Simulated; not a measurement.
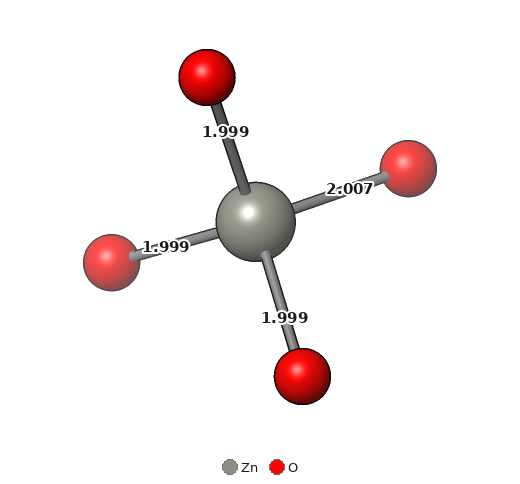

The surroundings of site Zn1 (at 0.333, 0.667, 0.500) in ZnO (P6_3mc), with bond lengths in Å.

The cell is taken from coordinates from a relaxation with the program, DFT PBE, scalar-relativistic, plane waves, PAW.

```yaml
crystal:
  lattice:
    - [3.27949, 0.00000, 0.00000]
    - [-1.63974, 2.84012, 0.00000]
    - [0.00000, 0.00000, 5.29327]
  atoms:
    - { symbol: Zn, position: [0.33333, 0.66667, 0.49997] }
    - { symbol: Zn, position: [0.66667, 0.33333, 0.99997] }
    - { symbol: O, position: [0.66667, 0.33333, 0.37904] }
    - { symbol: O, position: [0.33333, 0.66667, 0.87904] }
```

Bond valence s = exp((R0 − d)/b), R0 fitted to published crystal structures with b = 0.37 Å; R0 in Å: Zn2+–O 1.689.

Calculate the bond-valence sum of Zn1 from the bonds drawn.

3 × 0.433 + 1 × 0.423 = 1.72 v.u., against a formal valence of 2: underbonded (bonds long for this ion) by 0.28.

And over the whole structure?

| site | x, y, z | formal valence | bond-valence sum | difference |
| --- | --- | --- | --- | --- |
| Zn1 | 0.333, 0.667, 0.500 | +2 | 1.76 | -0.24 |
| O1 | 0.667, 0.333, 0.379 | −2 | 1.76 | -0.24 |

These sums include all anions within 5 Å. The global instability index (root mean square of the differences over all atoms) is 0.24 v.u.: above 0.2, which by the usual rule of thumb marks a strained structure, or a parameter that doesn't suit the bond. Cells relaxed with PBE tend to have slightly long bonds, which would lower such sums; a cell held at other lengths needn't follow.

A run of the PBE cell relaxation behind this (4 atoms in its input) needed 45 s of wall time on one thread of Arm Neoverse V1. Launch command: `dft run input.yaml --threads 1 --pin off --max-ram 2560MiB --backend cpu --events-out ev --progress --plain --runs-dir out`. The host was shared, so the time is rough. The program was a development build.
